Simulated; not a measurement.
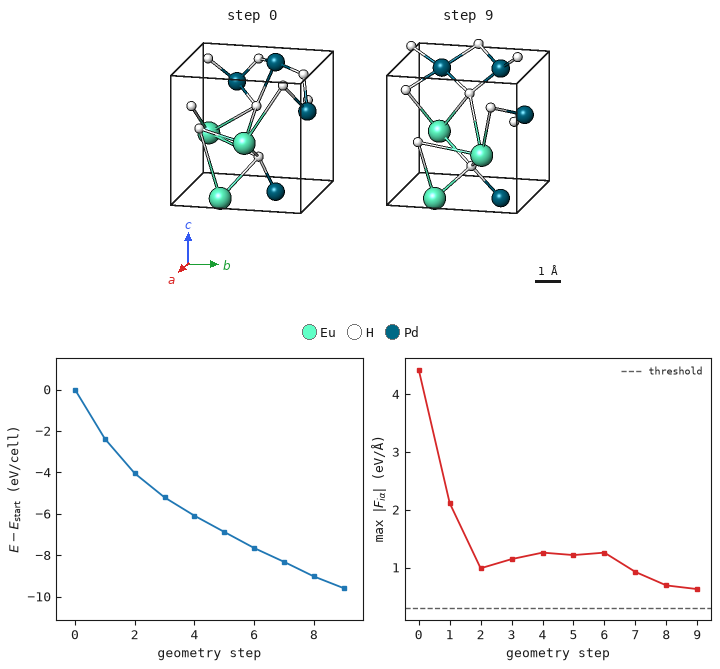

First and last geometry of a relaxation of an amorphous cell of composition EuH₃Pd (coarse preliminary run), with the history of the run. A ball-and-stick model of the cell of the calculation, seen slightly off an axis.

These are results of an electronic-structure code, DFT PBEsol, scalar-relativistic, plane waves, PAW, not measurements.

The input:
```yaml
crystal:
  lattice:
    - [5.5444883574, 0.0, 0.0]
    - [0.0, 5.5444883574, 0.0]
    - [0.0, 0.0, 5.5444883574]
  atoms:
    - { symbol: Eu, position: [0.1448424962, 0.0778922146, 0.3478601495], spin: 7.27 }
    - { symbol: Eu, position: [0.8648495403, 0.5314275889, 0.4770977959], spin: 7.27 }
    - { symbol: Eu, position: [0.7701502082, 0.3230101876, 0.0153648775], spin: 7.27 }
    - { symbol: H, position: [0.5109911108, 0.5540964042, 0.2861979412] }
    - { symbol: H, position: [0.9413117715, 0.8493352546, 0.9628297395] }
    - { symbol: H, position: [0.383878801, 0.5046762466, 0.6425045039] }
    - { symbol: H, position: [0.2532141988, 0.1002251109, 0.9513981243] }
    - { symbol: H, position: [0.7750417662, 0.1637500429, 0.5458954889] }
    - { symbol: H, position: [0.5906858909, 0.9196749615, 0.9652314163] }
    - { symbol: H, position: [0.1979339027, 0.4760924624, 0.9597260825] }
    - { symbol: H, position: [0.1110018247, 0.8322772102, 0.6401475302] }
    - { symbol: H, position: [0.4431924328, 0.0187865299, 0.6261724547] }
    - { symbol: Pd, position: [0.7250640721, 0.9832875456, 0.7169206771] }
    - { symbol: Pd, position: [0.4414195733, 0.6675359554, 0.0058925601] }
    - { symbol: Pd, position: [0.1417504561, 0.2942817453, 0.7587266896] }
basis:
  ecutwfc: 420
kpoints:
  mp_grid: { grid: [1, 1, 1] }
hamiltonian:
  xc: pbesol
scf:
  occupations: { method: gaussian, width: 0.1 }
  lower_state_search: "off"
  convergence: { dr2_threshold: 0.0001 }
output:
  forces: true
  stress: false
  eigenvalues: true
  populations: true
  hubbard: { sites: [{ species: Eu, l: f }] }
magnetization:
  spin_polarized: true
relax:
  adjacent_minimum: "off"
  f_tol: 0.3
  max_steps: 10
```

Launched with:
```bash
dft run input.yaml --threads 8 --pin off --max-ram 14336MiB --backend cpu --events-out ev --progress --plain --runs-dir out
```

Question: Did the run converge, and what did it change?

Answer: The relaxation stopped without meeting its thresholds, so the last structure isn't shown to be converged. It used up its limit of 10 steps. The atom that moves furthest is Eu2 (1.07 Å roughly along [−1 2 −1]). By element the largest moves are Eu 1.07 Å, H 1.03 Å, Pd 1.01 Å. The cell stays as it was. Some distances before and after: Eu2–Pd15 2.554 → 4.547 Å, Eu1–H5 2.727 → 4.478 Å, Eu2–H9 3.873 → 2.276 Å, Eu1–H4 3.348 → 2.344 Å. New near contacts form, among them: Eu2–H10 (3.43 → 2.75 Å), Eu2–H9 (3.87 → 2.28 Å), H12–Pd14 (2.87 → 1.90 Å), H12–Pd15 (2.38 → 1.78 Å). Near contacts open, among them: Eu1–H5 (2.73 → 4.48 Å), H9–Pd13 (1.60 → 2.42 Å). Bond angles that change, for instance: H7–Eu1–H11 142.4° → 69.3°, H6–Pd15–H7 111.1° → 168.9°, Eu1–H12–Pd13 155.0° → 104.2°. The energy falls by 9.593 eV per cell of the calculation in 9 geometry steps. Largest force component: 4.4 eV/Å at the start, 0.63 eV/Å at the end. The run took 10 s on 8 threads of Arm Neoverse V2, with other jobs on the host, peak memory 0.44 GiB.

Limits of the set-up: the periodic images lie only 5.5 Å apart, so the values are limited by the cell's size; 4f states are treated without a Hubbard U.
